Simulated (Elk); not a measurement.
## Energy of CdS along an even scaling of the cell

System: CdS (P6₃mc, 4 atoms in the cell).
Method: Kohn-Sham DFT of a periodic cell, PBEsol, APW+lo converged, no spin polarisation (Elk 11.2.3 (patched build)).

The 7 runs differ only in the geometry, by an even scaling of the cell at fixed fractional positions. The structure derives from an entry of the Crystallography Open Database.

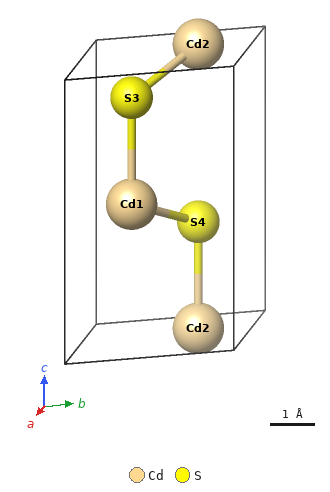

Figure 1. The structure of run 4 (ball-and-stick view of the cell of the calculation, seen slightly off an axis; atoms are numbered from 1 in the order of the input). An atom can appear more than once, as a periodic image.

## Input of run 4
```
tasks
  0

xctype
  22

rgkmax
  10.0

gmaxvr
  20.0

lmaxapw
  10

lmaxo
  10

nrmtscf
  1.5

nxlo
  2

lorbcnd
  .true.

nempty
  8

epspot
  1e-06

epsengy
  1e-05

maxscl
  120

stype
  3

swidth
  0.001837466

tforce
  .true.

sppath
  './'

avec
  7.84236341720 0.00000000000 0.00000000000
  -3.92118170860 6.79168594499 0.00000000000
  0.00000000000 0.00000000000 12.73108490160

atoms
  2
  'Cd.in'
  2
  0.6666666667 0.3333333333 0.5000000000   0.000 0.000 0.000
  0.3333333333 0.6666666667 0.0000000000   0.000 0.000 0.000
  'S.in'
  2
  0.6666666667 0.3333333333 0.8750000000   0.000 0.000 0.000
  0.3333333333 0.6666666667 0.3750000000   0.000 0.000 0.000

ngridk
  7 7 4
```

Command:
```bash
OMP_NUM_THREADS=8 elk
```

Run 3 has the same physical settings and fractional positions; its lattice vectors (Å) are:
```
   4.122147    0.000000    0.000000
  -2.061073    3.569884    0.000000
   0.000000    0.000000    6.691784
```

## Results, with one run withheld

| run | volume per atom (Å³) | free energy per atom, from the lowest run given (meV) | gap on the mesh (eV) |
| --- | --- | --- | --- |
| 1 | 23.614 | 9.20 | 1.19 |
| 2 | 24.116 | 1.82 | 1.14 |
| 3 | 24.618 | ? | ? |
| 4 | 25.121 | 0.00 | 1.05 |
| 5 | 25.623 | 4.67 | 1.01 |
| 6 | 26.126 | 12.52 | 0.97 |
| 7 | 26.628 | 23.21 | 0.92 |

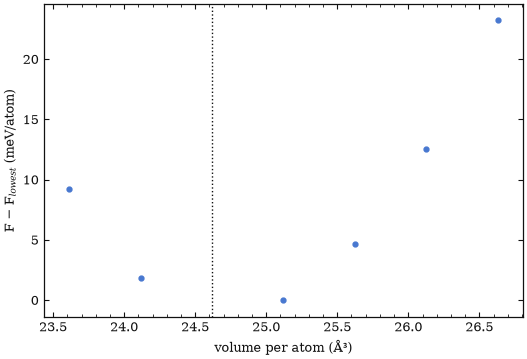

Figure 2. Free energy per atom of the runs given; the dotted line marks run 3.

What should run 3 give?

A cubic polynomial in V^(−2/3) (the Birch–Murnaghan form), fitted to the 6 runs given, misses them by at most 0.01 meV per atom. With x = V^(−2/3) − 0.11644 Å⁻², it reads F = 0.29535 − 2115.2 x + 7.5739e+05 x² + 1.9478e+06 x³ (meV per atom). At run 3 it gives −1.09 meV per atom, and the run itself gives −1.09. The fit has its minimum at 24.724 Å³ per atom, where V d²F/dV² gives 61.2 GPa. Cell shape and fractional positions are held, so this is the stiffness under even scaling; the relaxed bulk modulus wasn't computed. The gap on the mesh goes, without turning, from 1.19 eV in run 1 to 0.92 eV in run 7; run 3 has 1.10 eV. These are gaps of this functional on this mesh, which can miss the band edges; they aren't the measured gap.

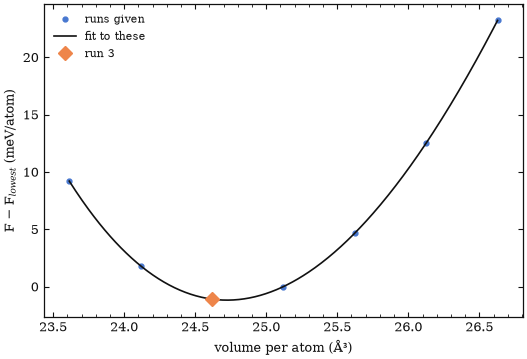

Figure 3. The fit and the withheld run.

## End of the output (run 3)
```
[...]

┌──────────────────────────────┐
│ Self-consistent loop stopped │
└──────────────────────────────┘

Warning : core states of species 1 leak from the muffin-tin :   0.6401471141E-03

Warning : core states of species 2 leak from the muffin-tin :   0.1907500499E-03

Wrote STATE.OUT

Warning : forces can be off the total's slope at a low rgkmax or by a GGA

Forces :
 species :    1 (Cd)
  atom :    1
   Hellmann-Feynman          :    -0.00000000   -0.00000000    0.06051379
   IBS                       :     0.00000000    0.00000000   -0.06187916
   total force               :    -0.00000000    0.00000000   -0.00136537
   total magnitude           :     0.00136537
  atom :    2
   Hellmann-Feynman          :    -0.00000000    0.00000000    0.06051379
   IBS                       :     0.00000000   -0.00000000   -0.06187916
   total force               :     0.00000000    0.00000000   -0.00136537
   total magnitude           :     0.00136537
 species :    2 (S)
  atom :    1
   Hellmann-Feynman          :     0.00000000    0.00000000    0.00255339
   IBS                       :    -0.00000000   -0.00000000   -0.00118802
   total force               :     0.00000000   -0.00000000    0.00136537
   total magnitude           :     0.00136537
  atom :    2
   Hellmann-Feynman          :     0.00000000   -0.00000000    0.00255339
   IBS                       :    -0.00000000    0.00000000   -0.00118802
   total force               :     0.00000000    0.00000000    0.00136537
   total magnitude           :     0.00136537
```

The program warns: core states of species 1 leak from the muffin-tin; core states of species 2 leak from the muffin-tin; forces can be off the total's slope: 2 to 8 per cent in diamond at rgkmax 7 and under, 4e-4 Ha/bohr in iron by PBE: check them with a larger rgkmax.

Timing: 7 timed runs behind this (PBEsol equation of state; inputs of 4 atoms) needed 6.2 to 7.5 min of wall time each (median 6.4 min), on 8 threads of Arm Neoverse V1. The hosts were shared with other jobs, which can slow a run.
